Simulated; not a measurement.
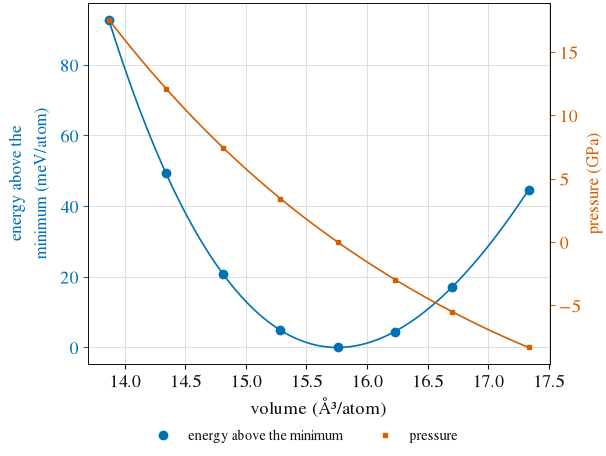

Figure. Energy above the minimum and pressure against volume for TiAl₃, space group Pm-3m (No. 221).

A third-order Birch–Murnaghan fit gives V0 = 15.76 Å³/atom, B0 = 106 GPa and B′ = 4.1. The energy above the minimum is 92.8 meV/atom at volume 13.867 Å³/atom and 44.6 meV/atom at 17.334 Å³/atom; the lowest computed point is at volume 15.758 Å³/atom (0.0 meV/atom), and no other minimum shows. The pressure falls from 17.55 GPa at volume 13.867 Å³/atom to −8.31 GPa at 17.334 Å³/atom, and changes sign near 15.76 Å³/atom. The solid is metallic at every point.

Method: third-order Birch-Murnaghan fit to density functional energies at scaled volumes of the given relaxed cell, shape and atoms relaxed at each volume (as far as symmetry leaves them free); energies count from the fitted minimum; plane waves with PAW datasets, Γ-centred k mesh. Level: PBE, no spin polarisation.

- wave cutoff: 420 eV
- k mesh: 10×10×10
- occupations: Gaussian
- smearing width: 0.1 eV

Cell as given: a = 3.980 Å, b = 3.980 Å, c = 3.980 Å, α = 90.00°, β = 90.00°, γ = 90.00°; 4 atoms.

Wall-clock times with 4 atoms in the input, where recorded: PBE single point (7 runs), 2.2 to 3.2 s each; PBE cell relaxation, 11 s. They ran on one thread of Arm Neoverse V2. Each time covers all that its run computed. The hosts were shared, so the times are rough. The program was a development build.
